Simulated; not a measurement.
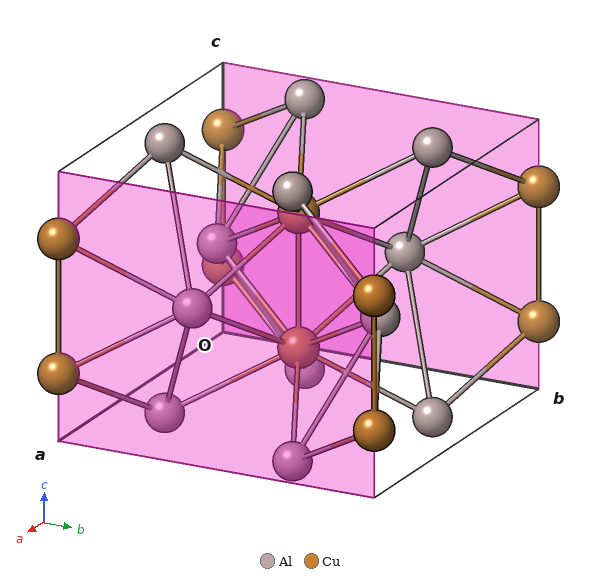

Crystal: Al2Cu, coordinates from a relaxation with DFT PBE, scalar-relativistic, plane waves, PAW. Every member of one family of equally spaced planes, hx + ky + lz = a whole number, that cuts the unit cell is shaded (one member passes through the origin O). The drawing is computed from the coordinates (standard cell, symmetry found to 0.002 Å).

a = 6.052 Å, b = 6.052 Å, c = 4.883 Å, α = 90.00°, β = 90.00°, γ = 90.00°.

What are the Miller indices?

Answer. (1 0 0); the opposite sign names the same planes. The member next to the origin meets the axes a at 1, b never, c never.

What is the spacing?

Answer. d = 6.052 Å.

Which atoms of the cell lie in these planes (within 0.03 Å)?

Answer. 2 of the 4 Cu.

The space group is No. 140, I4/mcm. How many reflections hkl are equivalent to this one (itself included), and does it occur?

Answer. 4 reflections are equivalent in the Laue class 4/mmm. The reflection is systematically absent, by the centring.

A run of the PBE cell relaxation behind this (6 atoms in its input) took 40 s on one thread of Intel Xeon 6975P-C (Granite Rapids), with a peak memory of 0.61 GiB. The host was shared, so the time is rough. The program was a development build.
